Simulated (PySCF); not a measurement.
## Converge calculation of ZnSe

System: ZnSe (F-43m, 2 atoms in the cell).
Method: Kohn-Sham DFT of a periodic cell in Gaussian orbitals, LDA, DZVP-MOLOPT-SR/GTH-PBE, no spin polarisation (PySCF 2.14.0).

The structure derives from an entry of the Crystallography Open Database. It belongs to a series of runs on one base structure; here: scf threshold = 0.01.

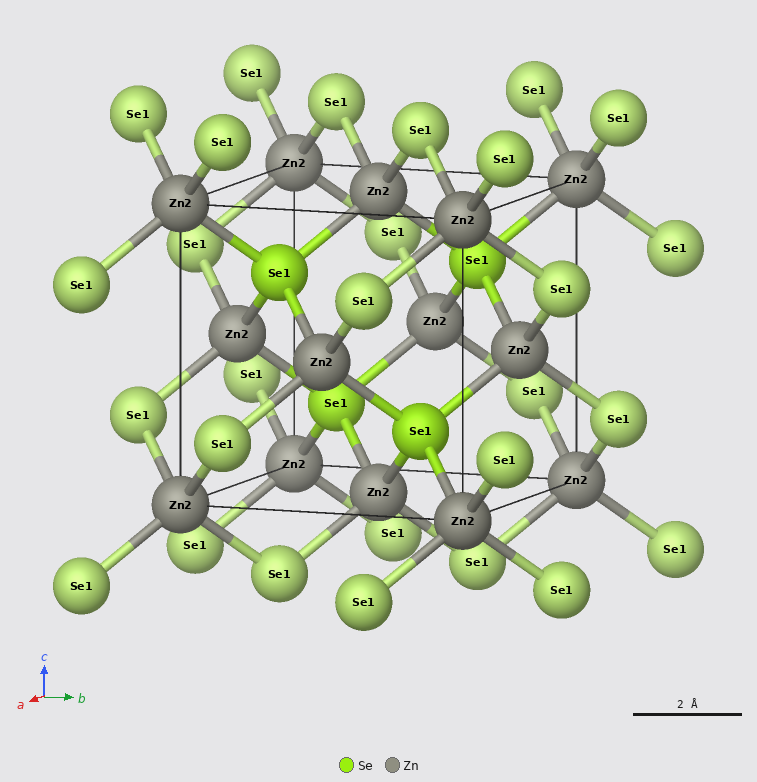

Figure 1. The input geometry (ball-and-stick view of the cell 4 times as large as that of the calculation, set on its symmetry axes, seen slightly off an axis; neighbours outside the cell are drawn fainter; atoms are numbered from 1 in the order of the input). An atom can appear more than once, as a periodic image.

### Key numbers

```csv
quantity,value
outcome,converged
space group (tolerance 0.01 Å),F-43m (216)
electrons treated,18
free energy,−1897.0298 eV
total energy,−1897.0297 eV
Fermi energy,6.289 eV
gap on the k-point mesh,0.81 eV
hardware,"2 threads of Arm Neoverse V1, 24 GiB of memory available, shared host"
wall time,2.2 min (CPU time 4.4 min)
peak memory,0.42 GiB
```

### Notes

Settings noted for this run: scf threshold = 0.01. The settings depart from the standard set-up of this series, which can bear on the numbers. Points of doubt noted for this run: coarse mesh. The mesh needn't hold the band edges, so the true gap of this method can differ.

### Input
```python
import json
import numpy as np
from pyscf.pbc import gto, scf, dft, df

cell = gto.Cell()
cell.basis = {'Se': 'DZVP-MOLOPT-SR-GTH-q6', 'Zn': 'DZVP-MOLOPT-SR-GTH-q12'}
cell.pseudo = {'Se': 'GTH-PBE-q6', 'Zn': 'GTH-PBE-q12'}
cell.fromfile('POSCAR', format='poscar')
cell.ke_cutoff = 192  # hartree
cell.exp_to_discard = 0.02
cell.precision = 1e-08
cell.space_group_symmetry = True
cell.symmorphic = False
cell.max_memory = 2940  # MB
cell.verbose = 4
cell.build()

res = {}
kpts = cell.make_kpts([2, 2, 2], space_group_symmetry=True, time_reversal_symmetry=True)
cell.space_group_symmetry = False  # the mesh holds the operations; no search on the supercells of the integral code
mf = dft.KRKS(cell, kpts, xc='LDA_X,LDA_C_PW')
mf = mf.multigrid_numint()
mf = mf.smearing(sigma=0.00183747, method='fermi')  # hartree
mf.conv_tol = 0.01
mf.max_cycle = 60

mf.kernel()
res.update(converged=bool(mf.converged), e_tot=mf.e_tot, nelec=cell.nelectron, nao=cell.nao, mesh=list(map(int, cell.mesh)), a=cell.lattice_vectors().tolist(), coords=cell.atom_coords().tolist(),
           mo_energy=[np.real(x).tolist() for x in mf.mo_energy], mo_occ=[np.real(x).tolist() for x in mf.mo_occ])
res.update(e_free=mf.e_free, e_zero=mf.e_zero)
res.update(kpts=kpts.kpts_scaled_ibz.tolist(), weights=kpts.weights_ibz.tolist())
res['parts'] = {k: float(np.real(v)) for k, v in mf.scf_summary.items() if np.isscalar(v)}
json.dump(res, open('results.json', 'w'))
if not mf.converged:
    raise SystemExit('SCF not converged')

print('levels (eV)')
for i, kp in enumerate(res['kpts'][:40]):
    print('k %7.4f %7.4f %7.4f  ' % tuple(kp), ' '.join('%.3f' % (x * 27.211386) for x in res['mo_energy'][i][:14]))

mf = mf.to_khf()  # unfold to the whole mesh
kpts = mf.kpts
# Mulliken populations
dm, s = np.asarray(mf.make_rdm1()), np.asarray(mf.get_ovlp())
sites = cell.aoslice_by_atom()[:, 2:]
tot = np.einsum('kij,kji->i', dm, s).real / len(kpts)
res['mulliken'] = [cell.atom_charge(i) - tot[a0:a1].sum() for i, (a0, a1) in enumerate(sites)]
print('Mulliken charges', np.round(res['mulliken'], 5))
res['meta_lowdin'] = mf.mulliken_meta()[1].tolist()
res['done'] = True
json.dump(res, open('results.json', 'w'))
```

### File POSCAR
```
ZnSe
1.0
    0.0000000000      2.8338000000      2.8338000000
    2.8338000000      0.0000000000      2.8338000000
    2.8338000000      2.8338000000      0.0000000000
Se Zn
1 1
Direct
    0.7500000000      0.7500000000      0.7500000000
    0.0000000000      0.0000000000      0.0000000000
```

Run as:
```bash
OMP_NUM_THREADS=2 python -u run.py > log
```

### Output
```
Discarded 0 diffused primitive functions, 0 contracted functions
time reversal: True
k-points in IBZ                         weights
  0:  0.000000,  0.000000,  0.000000    1/8
  1:  0.500000,  0.500000,  0.000000    3/8
  2:  0.500000,  0.500000,  0.500000    4/8

******** <class 'pyscf.pbc.scf.smearing.SmearingKsymAdaptedKRKS'> ********
method = SmearingKsymAdaptedKRKS
initial guess = minao
damping factor = 0
level_shift factor = 0
DIIS = <class 'pyscf.scf.diis.CDIIS'>
diis_start_cycle = 1
diis_space = 8
diis_damp = 0
SCF conv_tol = 0.01
SCF conv_tol_grad = None
SCF max_cycles = 60
direct_scf = True
direct_scf_tol = 1e-13

******** PBC SCF flags ********
N kpts (BZ) = 8
N kpts (IBZ) = 3
Exchange divergence treatment (exxdiv) = ewald
    madelung (= occupied orbital energy shift) = 0.21404161592494453
    Total energy shift due to Ewald probe charge = -1/2 * Nelec*madelung = -1.92637454332
DF object = <pyscf.pbc.df.fft.FFTDF object>
XC functionals = LDA_X,LDA_C_PW
small_rho_cutoff = 0
Uniform grid, mesh = [49 49 49]
Set gradient conv threshold to 0.1
nelec by numeric integration = 18.00058138849307
init E= -69.789062544132
    sigma = 0.00183747  Optimized mu = 0.238627412877  entropy = 0.00244729221943
nelec by numeric integration = 18.00000000000376
    Total E(T) = -69.6508616437909  Free energy = -69.6508661406169  E0 = -69.6508638922039
cycle= 1 E= -69.6508616437909  delta_E= 0.138  |g|= 0.707  |ddm|= 4.35
    sigma = 0.00183747  Optimized mu = 0.231530562482  entropy = 0.108982439658
nelec by numeric integration = 18.000000000026372
    Total E(T) = -69.5926200606225  Free energy = -69.5928203125859  E0 = -69.5927201866042
cycle= 2 E= -69.5926200606225  delta_E= 0.0582  |g|= 0.852  |ddm|= 2.86
    sigma = 0.00183747  Optimized mu = 0.229884147995  entropy = 0.00205713607176
nelec by numeric integration = 18.000000000011177
    Total E(T) = -69.7144332007117  Free energy = -69.7144369806376  E0 = -69.7144350906746
cycle= 3 E= -69.7144332007117  delta_E= -0.122  |g|= 0.0286  |ddm|= 1.96
    sigma = 0.00183747  Optimized mu = 0.233135918218  entropy = 0.00400001013452
nelec by numeric integration = 18.00000000001128
    Total E(T) = -69.7145403564224  Free energy = -69.7145477063211  E0 = -69.7145440313718
cycle= 4 E= -69.7145403564224  delta_E= -0.000107  |g|= 0.0134  |ddm|= 0.117
    sigma = 0.00183747  Optimized mu = 0.231121585395  entropy = 0.00248409314489
nelec by numeric integration = 18.00000000001146
    Total E(T) = -69.7145538924637  Free energy = -69.7145584569104  E0 = -69.714556174687
Extra cycle  E= -69.7145538924637  delta_E= -1.35e-05  |g|= 0.0117  |ddm|= 0.0784
converged SCF energy = -69.7145538924637
levels (eV)
k  0.0000  0.0000  0.0000   -7.429 -1.132 -1.132 -1.132 -0.788 -0.788 5.859 5.859 5.859 6.665 11.220 11.220 11.220 18.050
k  0.5000  0.5000  0.0000   -6.268 -1.104 -0.888 -0.888 -0.735 -0.592 0.726 3.512 3.512 8.331 9.046 17.028 17.028 17.064
k  0.5000  0.5000  0.5000   -6.565 -1.049 -1.049 -0.767 -0.767 -0.614 0.279 4.917 4.917 7.951 11.895 11.895 14.394 18.409
Mulliken charges [-0.0328  0.0328]
 ** Mulliken pop on meta-lowdin orthogonal AOs **
 ** Mulliken pop  **
pop of  0 Se 4s           1.82957
pop of  0 Se 5s           0.00216
pop of  0 Se 4px          1.73600
pop of  0 Se 4py          1.73600
pop of  0 Se 4pz          1.73600
pop of  0 Se 5px          0.00874
pop of  0 Se 5py          0.00874
pop of  0 Se 5pz          0.00874
pop of  0 Se 4dxy         0.00599
pop of  0 Se 4dyz         0.00599
pop of  0 Se 4dz^2        0.00361
pop of  0 Se 4dxz         0.00599
pop of  0 Se 4dx2-y2      0.00361
pop of  1 Zn 4s           0.75921
pop of  1 Zn 5s           0.00040
pop of  1 Zn 4px          0.02860
pop of  1 Zn 4py          0.02860
pop of  1 Zn 4pz          0.02860
pop of  1 Zn 5px          0.02102
pop of  1 Zn 5py          0.02102
pop of  1 Zn 5pz          0.02102
pop of  1 Zn 3dxy         1.99537
pop of  1 Zn 3dyz         1.99537
pop of  1 Zn 3dz^2        1.99472
pop of  1 Zn 3dxz         1.99537
pop of  1 Zn 3dx2-y2      1.99472
pop of  1 Zn 4dxy         0.00144
pop of  1 Zn 4dyz         0.00144
pop of  1 Zn 4dz^2        0.00075
pop of  1 Zn 4dxz         0.00144
pop of  1 Zn 4dx2-y2      0.00075
pop of  1 Zn 4f-3         0.00247
pop of  1 Zn 4f-2         0.00128
pop of  1 Zn 4f-1         0.00345
pop of  1 Zn 4f+0         0.00100
pop of  1 Zn 4f+1         0.00345
pop of  1 Zn 4f+2         0.00491
pop of  1 Zn 4f+3         0.00247
 ** Mulliken atomic charges  **
charge of    0Se =     -1.09114
charge of    1Zn =      1.09114
```
